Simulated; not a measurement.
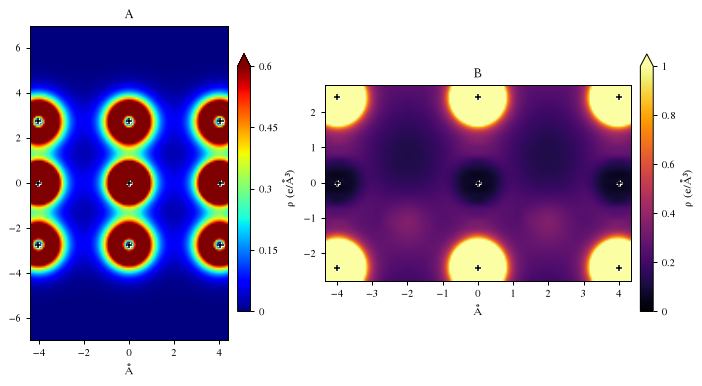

The valence electron density of 2 systems, each on a plane through atoms (crosses mark nuclei in the plane).

These are results of DFT PBEsol, scalar-relativistic, plane waves, PAW, not measurements.

System 1: SnS (slab), the (100) plane of the calculation cell, a cut from vacuum to vacuum. 

```
CELL_PARAMETERS angstrom
4.05837 0.00000 0.00000
0.00000 4.05837 0.00000
0.00000 0.00000 22.73941
ATOMIC_POSITIONS crystal
Sn 0.00000 0.00000 0.37380
S 0.50000 0.50000 0.37380
Sn 0.50000 0.50000 0.49525
S 0.00000 0.00000 0.49570
Sn 0.00000 0.00000 0.61756
S 0.50000 0.50000 0.61577
```

System 2: Al3Ni2, the (100) plane of the conventional cell. Space group P-3m1; a cell that goes back to a database of computed crystals (as listed there, or changed since), not necessarily the ambient phase; computed without spin polarisation.

```xyz
5
Lattice="4.0031 0.0000 0.0000 -2.0016 3.4668 0.0000 0.0000 0.0000 4.8595" Properties=species:S:1:pos:R:3 pbc="T T T"
Al    0.0000    0.0000    0.0000
Al    0.0000    2.3112    3.1479
Al    2.0016    1.1556    1.7116
Ni    0.0000    2.3112    0.7074
Ni    2.0016    1.1556    4.1521
```

Match each panel to its system.

Panel A is system 1, SnS: the plane holds S and Sn. Sn–S (2.74 Å): ρ is about 0.32 e/Å³ halfway. Panel B is system 2, Al3Ni2: the plane holds Al and Ni. Al–Ni (2.42 Å): ρ at the midpoint is about 0.34 e/Å³.

Wall times: PBEsol relaxation (6 atoms), 32 s on 2 threads; PBEsol cell relaxation (5 atoms), 57 s on one thread. They ran on Arm Neoverse V2. Launch command of the longer: `dft run input.yaml --threads 1 --pin off --max-ram 2560MiB --backend cpu --events-out ev --progress --plain --runs-dir out`. This isn't a like-for-like benchmark. The hosts were shared, and the program was a development build.
